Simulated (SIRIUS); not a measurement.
**A series of single points on Pd**

System: Pd (Im-3m, 1 atom in the cell).
Method: Kohn-Sham DFT of a periodic cell, PBEsol, dojo-sr-pbesol-0.4.1-standard, no spin polarisation (SIRIUS 7.10.0).

The 7 runs differ only in the geometry, by an even scaling of the cell at fixed fractional positions. The structure derives from a Materials Project entry.

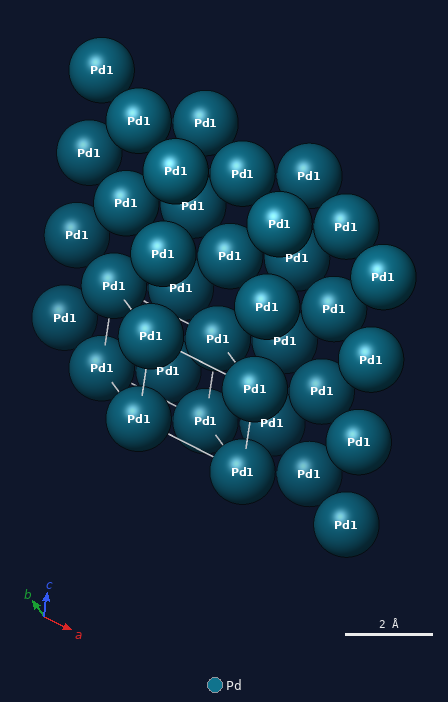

Figure 1. The structure of run 4 (spheres-only view of the cell of the calculation, repeated 2 × 2 × 3, seen at an oblique angle; atoms are numbered from 1 in the order of the input). An atom can appear more than once, as a periodic image.

### Input of run 4
```
{
  "control": {
    "processing_unit": "cpu",
    "verbosity": 2,
    "num_bands_to_print": 16,
    "print_forces": true,
    "print_stress": true
  },
  "parameters": {
    "electronic_structure_method": "pseudopotential",
    "xc_functionals": ["XC_GGA_X_PBE_SOL", "XC_GGA_C_PBE_SOL"],
    "gk_cutoff": 9.1,
    "pw_cutoff": 18.2,
    "ngridk": [12, 12, 12],
    "shiftk": [0, 0, 0],
    "smearing": "fermi_dirac",
    "smearing_width": 0.0018374661,
    "num_bands": 16,
    "num_mag_dims": 0,
    "num_dft_iter": 100,
    "energy_tol": 1e-08,
    "density_tol": 1e-06
  },
  "iterative_solver": {
    "type": "davidson",
    "min_tolerance": 1e-09,
    "tolerance_scale": [0.1, 0.25]
  },
  "mixer": {
    "type": "anderson",
    "beta": 0.7,
    "max_history": 8
  },
  "settings": {
    "tol_ne": 1e-10,
    "pseudo_grid_cutoff": 6.5
  },
  "unit_cell": {
    "lattice_vectors": [
      [-2.971180480953, 2.971180480953, 2.971180480953],
      [2.971180480953, -2.971180480953, 2.971180480953],
      [2.971180480953, 2.971180480953, -2.971180480953]
    ],
    "atom_coordinate_units": "lattice",
    "atom_types": ["Pd"],
    "atom_files": {
      "Pd": "Pd.json"
    },
    "atoms": {
      "Pd": [
        [0.0, 0.0, 0.0]
      ]
    }
  }
}
```

Command:
```bash
upf_to_json Pd.upf
OMP_NUM_THREADS=1 sirius.scf --input=sirius.json --output=out.json --task=0
```

Run 2 differs from it as follows:
```diff
-      [-2.971180480953, 2.971180480953, 2.971180480953],
-      [2.971180480953, -2.971180480953, 2.971180480953],
-      [2.971180480953, 2.971180480953, -2.971180480953]
+      [-2.931024470901, 2.931024470901, 2.931024470901],
+      [2.931024470901, -2.931024470901, 2.931024470901],
+      [2.931024470901, 2.931024470901, -2.931024470901]
```

### Results, with one run withheld

```tsv
run	volume per atom (Å³)	free energy per atom, from the lowest run given (meV)	pressure (GPa)
1	14.614	0.00	0.58
2	14.925	?	?
3	15.236	13.16	−7.04
4	15.547	29.85	−10.13
5	15.858	52.13	−12.81
6	16.169	79.27	−15.13
7	16.480	110.59	−17.14
```

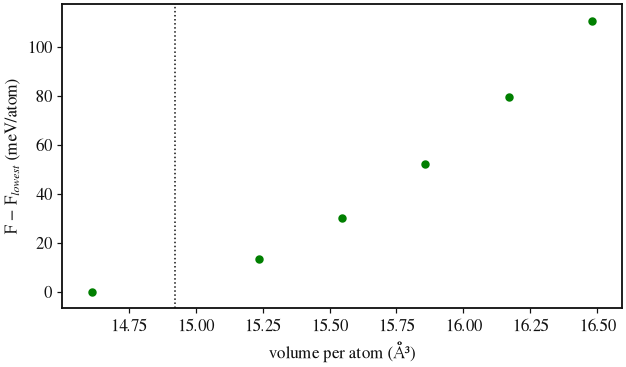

Figure 2. Free energy per atom of the runs given; the dotted line marks run 2.

What should run 2 give?

A cubic polynomial in V^(−2/3) (the Birch–Murnaghan form), fitted to the 6 runs given, misses them by at most 0.01 meV per atom. With x = V^(−2/3) − 0.15996 Å⁻², it reads F = 35.343 − 9942.3 x + 6.7401e+05 x² + 3.3453e+06 x³ (meV per atom). At run 2 it gives 2.89 meV per atom, and the run itself gives 2.89. The slope of the fit gives a pressure −dF/dV of −3.48 GPa there, and the run prints −3.49 GPa. The fit has its minimum at 14.657 Å³ per atom, where V d²F/dV² gives 202 GPa: the bulk modulus at this level, since symmetry fixes the shape and the positions.

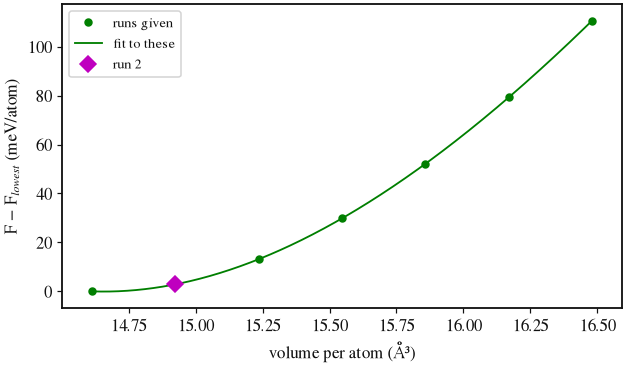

Figure 3. The fit and the withheld run.

### Some lines of the output (run 2)
```
[...]
[find] Efermi                         :       0.70923154
[find] Total energy                   :    -134.85987556 (Ha),    -269.71975112 (Ry)
[find] Free energy (E-TS)             :    -134.86022809 (Ha),    -269.72045618 (Ry)
[find] Efermi                         :       0.70952460
[find] Total energy                   :    -134.85987563 (Ha),    -269.71975126 (Ry)
[find] Free energy (E-TS)             :    -134.86022812 (Ha),    -269.72045624 (Ry)
[find] Efermi                         :       0.70955983
[find] Total energy                   :    -134.85987564 (Ha),    -269.71975128 (Ry)
[find] Free energy (E-TS)             :    -134.86022812 (Ha),    -269.72045625 (Ry)
[find] Efermi                         :       0.70957189
[find] Total energy                   :    -134.85987564 (Ha),    -269.71975129 (Ry)
[find] Efermi                         :       0.70957642
[find] Efermi                         :       0.70957545
[find] Efermi                         :       0.70957526
```

Cost: 7 timed runs behind this (PBEsol single point) took 18 to 29 s of wall time each (median 19 s), on one thread of Arm Neoverse V2. The hosts were shared with other jobs, which can slow a run.
